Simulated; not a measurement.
**SrC$_{2}$: geometry relaxation (part 2 of 2)**

The same run, continued: SrC$_{2}$ (I4/mmm, 3 atoms in the cell); DFT, LDA, PAW with the program's default frozen-core files, scalar-relativistic, no spin polarisation; cutoff 420 eV, 12×12×12 k-mesh, Fermi–Dirac smearing of 0.05 eV. The structure derives from an entry of the Crystallography Open Database. It belongs to a series of runs on one base structure; here: shape and atoms relaxed at 1 of the volume.

**Output, continued**
```
SCF iter   1: F=—  HF=-3929.894708 eV  |F-HF|=—  |Δ(HF+E_count)|=         —  Δρ=8.62e-6  dr2=4.93e-9  ethr=2.20e-6  ⟨swp⟩=4.5  Hψ=21876  notcnv=0
eigensolver tolerance schedule: the retry pair's looser diagonalisation over-reported the residual by 80286.09 of it (diagonalisation noise at an unbounded share of the residual, at the tolerance the schedule requests for it); recorded, not acted on — ethr = c·dr2/N_el stays at c = 1.0e-1
SCF iter   2: F=—  HF=-3929.894708 eV  |F-HF|=—  |Δ(HF+E_count)|=   3.84e-7  Δρ=4.25e-6  dr2=1.41e-9  ethr=2.74e-11  ⟨swp⟩=4.2  Hψ=5671  notcnv=0
SCF iter   3: F=—  HF=-3929.894708 eV  |F-HF|=—  |Δ(HF+E_count)|=   1.22e-9  Δρ=1.88e-6  dr2=1.90e-10  ethr=7.86e-12  ⟨swp⟩=2.0  Hψ=2763  notcnv=0
iter 4 did not close the SCF: its close was put off for the readings that it lacked (scf_convergence_deferred on its scf_iter line)
SCF iter   4: F=-3929.894708 eV  HF=-3929.894708 eV  |F-HF|=4.09e-12  |Δ(HF+E_count)|=  3.59e-10  Δρ=1.79e-7  dr2=9.18e-12  ethr=1.06e-12  ⟨swp⟩=2.5  Hψ=3574  notcnv=0
iter 5 did not close the SCF: its close was put off for the readings that it lacked (scf_convergence_deferred on its scf_iter line)
SCF iter   5: F=-3929.894708 eV  HF=-3929.894708 eV  |F-HF|=3.64e-12  |Δ(HF+E_count)|=  9.09e-13  Δρ=7.09e-8  dr2=2.29e-12  ethr=1.00e-12  ⟨swp⟩=1.0  Hψ=2119  notcnv=0
iter 6 did not close the SCF: its close was put off for the readings that it lacked (scf_convergence_deferred on its scf_iter line)
SCF iter   6: F=-3929.894708 eV  HF=-3929.894708 eV  |F-HF|=4.55e-13  |Δ(HF+E_count)|=  1.36e-12  Δρ=2.80e-8  dr2=2.63e-13  ethr=1.00e-12  ⟨swp⟩=1.0  Hψ=2119  notcnv=0
iter 7 did not close the SCF: its close was put off for the readings that it lacked (scf_convergence_deferred on its scf_iter line)
SCF iter   7: F=-3929.894708 eV  HF=-3929.894708 eV  |F-HF|=4.55e-13  |Δ(HF+E_count)|=  9.09e-13  Δρ=7.63e-9  dr2=3.43e-14  ethr=1.00e-12  ⟨swp⟩=1.0  Hψ=2119  notcnv=0
SCF iter   8: F=-3929.894708 eV  HF=-3929.894708 eV  |F-HF|=9.09e-13  |Δ(HF+E_count)|=  4.55e-13  Δρ=2.00e-9  dr2=1.30e-15  ethr=1.00e-12  ⟨swp⟩=4.0  Hψ=8210  notcnv=0
SCF 6 converged in 8 iterations: F = -3929.894708 eV  dr2 = 1.30e-15
relax step   6: F+E_penalty+E_count = -3929.89470832 eV  Δ(F+E_penalty+E_count) = +1.158e-5 eV  max|allowed force component| = 1.743e-3 eV/Å  Δτ_max = 0.0000 Å  P = -3.555 GPa  Ω = 57.266 Å³  fix = [volume]  reactions: volume -3.555 GPa  stress off target by 1.22e-3 GPa on what of the cell is left free  SCF on the basis re-selected at this cell (its energy is not comparable with the rows above)  (8 SCF iters)
```

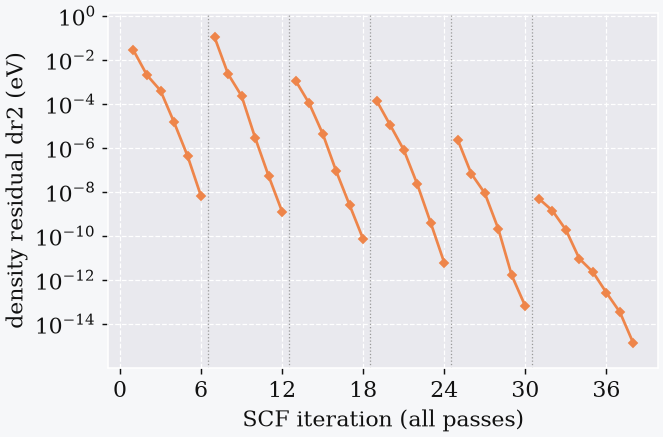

**Figure 1.** Convergence of the self-consistent field: density residual dr2 against the SCF iteration. The dotted lines part the SCF passes of the relaxation: geometry steps, rejected trials and re-solves on a re-selected basis. The 6 passes take 6 to 8 iterations each, 38 in all.

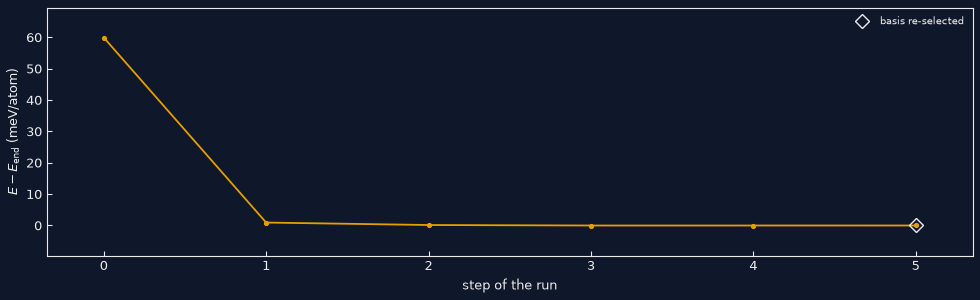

**Figure 2.** Progress of the relaxation, step by step (the first geometry is step 0 here and step 1 in the log).

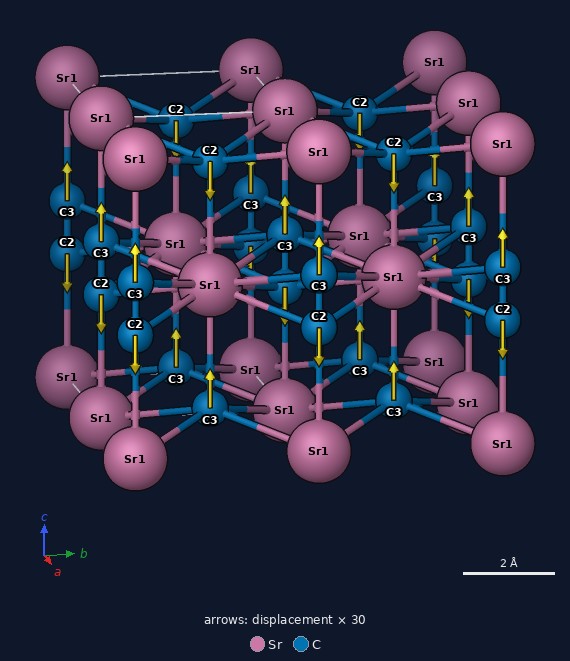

**Figure 3.** The starting structure with the displacements (without the part carried along by the change of the cell) as yellow arrows, magnified 30 times (ball-and-stick view of the cell 2 times as large as that of the calculation, set on its symmetry axes, repeated 2 × 2 × 1, seen slightly off an axis). The largest moves relative to the cell, 0.031 Å, are those of C2 and C3. Sr stays in place. The drawn cell changes at constant volume: a = b 4.114 → 4.110 Å (−0.1 %), c 6.766 → 6.781 Å (+0.2 %). Among the contacts that change: C2–C3 1.191 → 1.255 Å, Sr1–C2 2.788 → 2.763 Å. The space group stays I4/mmm (No. 139). The energy falls by 59.9 meV per atom in 4 geometry steps. The largest force component goes from 6 to 0.0017 eV/Å. The pressure goes from 2.48 to −3.55 GPa. A last SCF at the same geometry on a re-selected plane-wave basis shifts the energy by +0.0 meV per atom. (Atoms are counted from 1 in the order of the input.)

```
basis re-selected at this cell: Δ(F+E_penalty+E_count) = +1.158e-5 eV, ΔP = -0.016 GPa vs the last step (what re-selecting the basis moved, of the pressure what is left beyond the Pulay correction that the steps carried, after the strain that the cell walked since its last selection, with what the two solves' SCF thresholds leave and, on support functions, any second-order correction that the steps lacked; it is no measure of the basis error at this ecutwfc). This SCF's stress stands 1.22e-3 GPa from its target on what of the cell is left free (relax.cell.stress_tol is 5.00e-2 GPa) and its largest allowed force component is 1.74e-3 eV/Å (relax.f_tol is 1.00e-2 eV/Å): within both
SCF converged after 8 iterations
Free energy (F): -3929.894708 eV
Harris-Foulkes:  -3929.894708 eV  (|F-HF|=9.09e-13)
Internal energy: -3929.894708 eV  (E = F + TS)
E sigma→0 (E₀):  -3929.894708 eV
Fermi energy:    5.245118 eV
--- Per-component energies (eV) ---
  E_band       = -115.582882
  E_kinetic    = 417.116139
  E_local      = -911.300972  (includes V_loc(G=0)·N_el)
  E_nonlocal   = 264.464570
  E_hartree    = 224.226078
  E_xc         = -264.402962
  E_vxc        = -276.990727  (∫ρ·V_xc dr)
  E_paw        = -2779.707420  (= ΣΔE_a)
  E_vpaw       = -57.324062  (= ΣTr[D̂ρ^β])
  E_aug_tail   = 0.000014  (compensation charges beyond the density's cutoff)
  E_ewald      = -880.709955
  E_core_change = 0.419800  (= ΣΔE_core)
  E_smearing   = -0.000000  (= −TS)
  E_closure    = -0.000000  (closes the sum)
  Σ components = -3929.894708   (vs F -3929.894708, Δ=0.00e0)
--- Forces (eV/Å), atoms counted from 1 ---
  atom   1  Sr     0.00000000     0.00000000    -0.00000000
  atom   2  C      0.00000000     0.00000000     0.00174335
  atom   3  C     -0.00000000     0.00000000    -0.00174335
  max |Σ_I F_I| component: 8.33e-17 eV/Å
--- Stress (GPa, compression-positive) ---
       -3.554277       0.000000       0.000000
        0.000000      -3.554277       0.000000
        0.000000       0.000000      -3.556103
  P = ⅓ Tr σ = -3.5549 GPa (-35.549 kbar)
--- Relaxed structure (5 steps of the walk, 5 accepted, 1 SCFs on fresh bases) ---
  F+E_penalty+E_count = -3929.89470832 eV   max|allowed force component| = 1.743e-3 eV/Å   (the final SCF, on the basis selected at the relaxed cell)
  cell:  # Å, volume = 57.2656 Å³
    - [-2.0548085597013968, 2.0548085597013968, 3.3907142033579087]
    - [2.0548085597013968, -2.0548085597013968, 3.3907142033579087]
    - [2.0548085597013968, 2.0548085597013968, -3.3907142033579087]
  atoms:
    - { symbol: Sr, position: [5.304418864644545e-34, 1.2578496614369312e-32, 1.1771091805796818e-32] }
    - { symbol: C, position: [0.40749130638638004, 0.40749130638638004, -6.57451542897922e-33] }
    - { symbol: C, position: [0.5925086936136197, 0.5925086936136197, -5.3993427227399984e-33] }
```

**Trajectory as extended XYZ (Å, eV, eV/Å), 6 frames, from step=1 to step=6**
```
3
Lattice="-2.0572 2.0572 3.3830 2.0572 -2.0572 3.3830 2.0572 2.0572 -3.3830" Properties=species:S:1:pos:R:3:forces:R:3 step=1 energy=-3929.71492 pressure_GPa=2.48
Sr    0.0000    0.0000    0.0000    0.0000   0.0000   0.0000
C     0.0000    0.0000    2.7876    0.0000   0.0000  -6.0078
C     0.0000    0.0000    3.9784    0.0000   0.0000   6.0078
3
Lattice="-2.0594 2.0594 3.3756 2.0594 -2.0594 3.3756 2.0594 2.0594 -3.3756" Properties=species:S:1:pos:R:3:forces:R:3 step=2 energy=-3929.89189 pressure_GPa=-2.80
Sr    0.0000    0.0000    0.0000    0.0000   0.0000   0.0000
C     0.0000    0.0000    2.7521    0.0000   0.0000  -0.5860
C     0.0000    0.0000    3.9991    0.0000   0.0000   0.5860
3
Lattice="-2.0511 2.0511 3.4029 2.0511 -2.0511 3.4029 2.0511 2.0511 -3.4029" Properties=species:S:1:pos:R:3:forces:R:3 step=3 energy=-3929.89425 pressure_GPa=-3.57
Sr    0.0000    0.0000    0.0000    0.0000   0.0000   0.0000
C     0.0000    0.0000    2.7758    0.0000   0.0000  -0.0626
C     0.0000    0.0000    4.0300    0.0000   0.0000   0.0626
3
Lattice="-2.0546 2.0546 3.3915 2.0546 -2.0546 3.3915 2.0546 2.0546 -3.3915" Properties=species:S:1:pos:R:3:forces:R:3 step=4 energy=-3929.89472 pressure_GPa=-3.53
Sr    0.0000    0.0000    0.0000    0.0000   0.0000   0.0000
C     0.0000    0.0000    2.7643    0.0000   0.0000  -0.0144
C     0.0000    0.0000    4.0187    0.0000   0.0000   0.0144
3
Lattice="-2.0548 2.0548 3.3907 2.0548 -2.0548 3.3907 2.0548 2.0548 -3.3907" Properties=species:S:1:pos:R:3:forces:R:3 step=5 energy=-3929.89472 pressure_GPa=-3.54
Sr    0.0000    0.0000    0.0000    0.0000   0.0000   0.0000
C     0.0000    0.0000    2.7634    0.0000   0.0000   0.0016
C     0.0000    0.0000    4.0181    0.0000   0.0000  -0.0016
3
Lattice="-2.0548 2.0548 3.3907 2.0548 -2.0548 3.3907 2.0548 2.0548 -3.3907" Properties=species:S:1:pos:R:3:forces:R:3 step=6 energy=-3929.89471 pressure_GPa=-3.55
Sr    0.0000    0.0000    0.0000    0.0000   0.0000   0.0000
C     0.0000    0.0000    2.7634    0.0000   0.0000   0.0017
C     0.0000    0.0000    4.0181    0.0000   0.0000  -0.0017
```

The run was set up as follows.

**The input**
```yaml
crystal:
  lattice:
    - [-2.05715, 2.05715, 3.383]
    - [2.05715, -2.05715, 3.383]
    - [2.05715, 2.05715, -3.383]
  atoms:
    - { symbol: Sr, position: [0.0, 0.0, 0.0] }
    - { symbol: C, position: [0.412, 0.412, 0.0] }
    - { symbol: C, position: [0.588, 0.588, 0.0] }
kpoints:
  mp_grid: { grid: [12, 12, 12] }
scf:
  occupations: { method: fermi_dirac, width: 0.05 }
hamiltonian:
  xc: lda
  pseudopotentials: { kind: paw }
output:
  forces: true
  stress: true
relax:
  f_tol: 0.01
  max_steps: 30
  cell: { stress_tol: 0.05, fix: [volume] }
```

Launched with:
```bash
dft run input.yaml --threads 1 --pin off --max-ram 3072MiB --backend cpu --events-out ev --progress --plain --runs-dir out
```

**Results in brief**

- outcome: converged
- space group (tolerance 0.01 Å): I4/mmm (139)
- electrons treated: 18
- free energy: −3929.8947 eV
- Fermi energy: 5.245 eV
- pressure: −3.55 GPa
- final volume: 57.27 Å³
- largest force (length of the vector) at the end: 0.002 eV/Å
- final cell: a = 4.466 Å, b = 4.466 Å, c = 4.466 Å, α = 125.21°, β = 125.21°, γ = 81.20°
- hardware: 1 thread of Arm Neoverse V2, 24 GiB of memory available, shared host
- wall time: 30 s
- peak memory: 0.38 GiB
